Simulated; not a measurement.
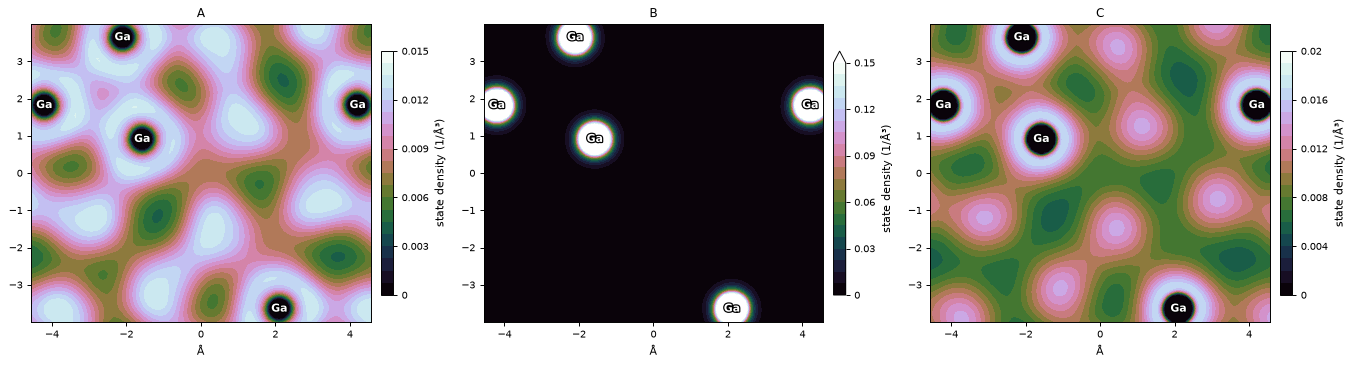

Ga: densities of the states in three energy windows, on the (111) plane of the conventional cell.

Space group I-43d; the calculation finds a residual pressure of about 4 GPa at this fixed cell.

Theory: DFT PBE, scalar-relativistic, plane waves, PAW.

The plotted fields are those of the smooth pseudo-waves, so they aren't physical inside the PAW spheres.

The windows, about the Fermi level, are −15.1 to −14.6 eV, −11.6 to −7.7 eV and −1.2 to 0.0 eV. Which panel shows which?

Answer. Panel A: −1.2 to 0.0 eV, the filled states just under the Fermi level, mainly Ga 4p (75 %) and Ga 4s (25 %).
Panel B: −15.1 to −14.6 eV, a separate group of bands (semicore or deep states), mainly Ga 3d (over 95 %).
Panel C: −11.6 to −7.7 eV, the lower third of the occupied valence band, mainly Ga 4p (50 %) and Ga 4s (50 %).
The characters are Löwdin shares on a minimal set of atomic orbitals. At the bottom of an sp band the diffuse p orbitals of such a set take a share of s-like charge between the atoms, so the p share there is overstated.

Of two timed runs behind this (inputs of 6 atoms), the shorter took 24 s of wall time and the longer 43 s, on 2 threads of Arm Neoverse N1. Launch command: `dft run input.yaml --threads 2 --pin off --max-ram 4096MiB --backend cpu --events-out ev --progress --plain --runs-dir out`. The hosts were shared with other jobs. The program was a development build.
